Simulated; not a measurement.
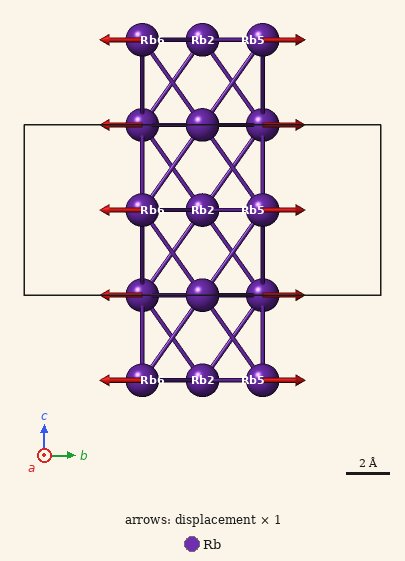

This is a relaxation of a wire of composition Rb. The starting structure is drawn; red arrows show the displacements (the part carried along by the change of the cell is left out), at their true length.

A ball-and-stick model of the cell of the calculation, with the vacuum cut short, seen along the a axis.

Theory: DFT PBE, scalar-relativistic, plane waves, PAW; settings changed.

Input file:
```yaml
crystal:
  lattice:
    - [13.0, 0.0, 0.0]
    - [0.0, 15.0, 0.0]
    - [0.0, 0.0, 8.018623048]
  atoms:
    - { symbol: Rb, position: [0.6542042894, 0.5, 0.0] }
    - { symbol: Rb, position: [0.3457957106, 0.5, 0.5] }
    - { symbol: Rb, position: [0.3457957106, 0.6890007578, 0.0] }
    - { symbol: Rb, position: [0.3457957106, 0.3109992422, 0.0] }
    - { symbol: Rb, position: [0.6542042894, 0.6890007578, 0.5] }
    - { symbol: Rb, position: [0.6542042894, 0.3109992422, 0.5] }
basis:
  ecutwfc: 420
kpoints:
  mp_grid: { grid: [1, 1, 4] }
hamiltonian:
  xc: pbe
scf:
  occupations: { method: gaussian, width: 0.1 }
output:
  forces: true
  eigenvalues: true
  stress: true
relax:
  adjacent_minimum: "off"
  f_tol: 0.02
  max_steps: 45
  cell: { fix: [a, b, alpha, beta, gamma], stress_tol: 0.03 }
```

Launched with:
```bash
dft run input.yaml --threads 4 --pin off --max-ram 9216MiB --backend cpu --events-out ev --progress --plain --runs-dir out
```

### What did the optimiser do to the structure, and how much energy did it gain?

The largest moves relative to the structure's centre, 2.04 Å, are those of Rb3, Rb4, Rb5 and Rb6. Along the periodic axis the drawn cell goes c 8.019 → 4.802 Å (−40.1 %). Among the contacts that change: Rb1–Rb1 8.019 → 4.802 Å, Rb1–Rb3 4.910 → 6.396 Å, Rb3–Rb5 5.670 → 4.771 Å, Rb1–Rb2 5.670 → 4.811 Å. After 17 accepted moves (18 points after the start) the energy has fallen by 0.637 eV per cell of the calculation. Largest force component: 0.063 eV/Å at the start, 0.0011 eV/Å at the end. The SCF was repeated once at an unchanged geometry on a basis and grid sized afresh for the cell, which shifted the energy by 0.1 meV per cell of the calculation at most.

Limits of the set-up: the k-point mesh may be coarse for a cell with partly filled bands.

Time and hardware: the run behind this (6 atoms in its input) took 67 s (wall time) on 4 threads of Arm Neoverse V2, with a peak memory of 1.4 GiB. The host was shared, and the program was a development build.
